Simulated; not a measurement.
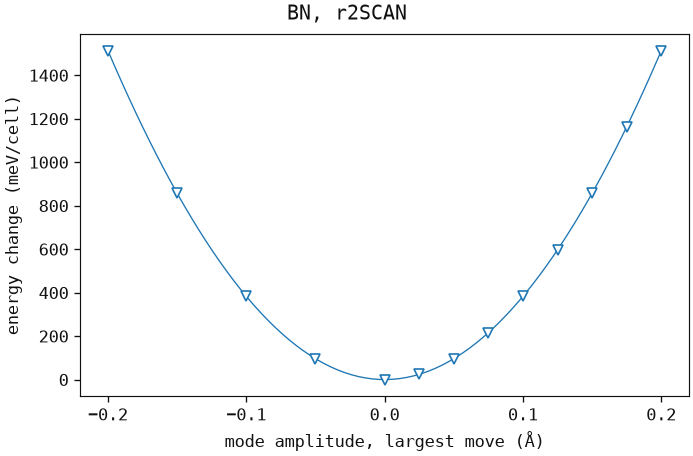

The picture above shows the energy change against mode amplitude for BN, space group F-43m (No. 216).

Structure:
```
CELL_PARAMETERS angstrom
0.00000 -1.81300 -1.81300
0.00000 1.81300 -1.81300
3.62600 0.00000 0.00000
ATOMIC_POSITIONS crystal
B 0.50000 0.50000 0.50000
B 0.00000 0.00000 0.00000
N 0.00000 0.50000 0.25000
N 0.50000 0.00000 0.75000
```

Displacement pattern for amplitude 1 (x, y, z for each atom, in the order of the cell):
```tsv
atom	x	y	z
B1	0.00	1.00	0.00
B2	0.00	-1.00	0.00
N3	0.00	0.00	0.83
N4	0.00	0.00	-0.83
```

Computed with an electronic-structure code: a normal mode of the cell frozen into a crystal at growing amplitude, by plane-wave density functional theory with PAW datasets, free energies less that of the undisturbed cell, pressure positive in compression; scalar-relativistic. Level: r2SCAN, no spin polarisation.

| setting | value |
| --- | --- |
| wave cutoff | 500 eV |
| k mesh | 10×10×6 |
| occupations | Gaussian |
| smearing width | 0.05 eV |
| k shift | (0, 0, 0) (mesh steps) |
| start | as given |

The points at mode amplitude −0.15, −0.05, 0.1 and 0.2 follow from computed ones by symmetry.

From this curve and the settings, what does the calculation give for the force along the mode, pressure and gap on the k mesh at the same points?

The force along the mode falls from 14.9 eV/Å at mode amplitude −0.200 Å to −14.9 eV/Å at 0.200 Å, and changes sign near 0.000 Å. The pressure goes from −5.325 GPa at mode amplitude −0.200 Å to −5.325 GPa at 0.200 Å, not monotonically, with a high of −5.157 GPa at 0.000 Å and a low of −5.369 GPa at 0.175 Å. The gap on the k mesh stays open and runs from 3.742 eV at mode amplitude −0.200 Å to 3.742 eV at 0.200 Å, with its largest value, 4.985 eV, at 0.000 Å.

```csv
"mode amplitude, largest move (Å)",force along the mode (eV/Å),pressure (GPa),gap on the k mesh (eV)
-0.200,14.9,-5.325,3.742
-0.150,11.3,-5.367,4.269
-0.100,7.6,-5.289,4.661
-0.050,3.8,-5.196,4.903
0.000,0.0,-5.157,4.985
0.025,-1.9,-5.167,4.965
0.050,-3.8,-5.196,4.903
0.075,-5.7,-5.239,4.802
0.100,-7.6,-5.289,4.661
0.125,-9.5,-5.335,4.483
0.150,-11.3,-5.367,4.269
0.175,-13.1,-5.369,4.021
0.200,-14.9,-5.325,3.742
```

Note: reference crystal is not relaxed.

Time and hardware: 9 of the runs behind this (r2SCAN single point; inputs of 4 atoms) took 5.8 to 9.9 s of wall time each (median 7 s), on 2 threads of Intel Xeon at 2.5 GHz (Skylake/Cascade Lake). Launch command: `dft run input.yaml --threads 2 --pin off --max-ram 5120MiB --backend cpu --events-out ev --progress --plain --runs-dir out`. The hosts were shared, so the times are rough. The program was a development build.
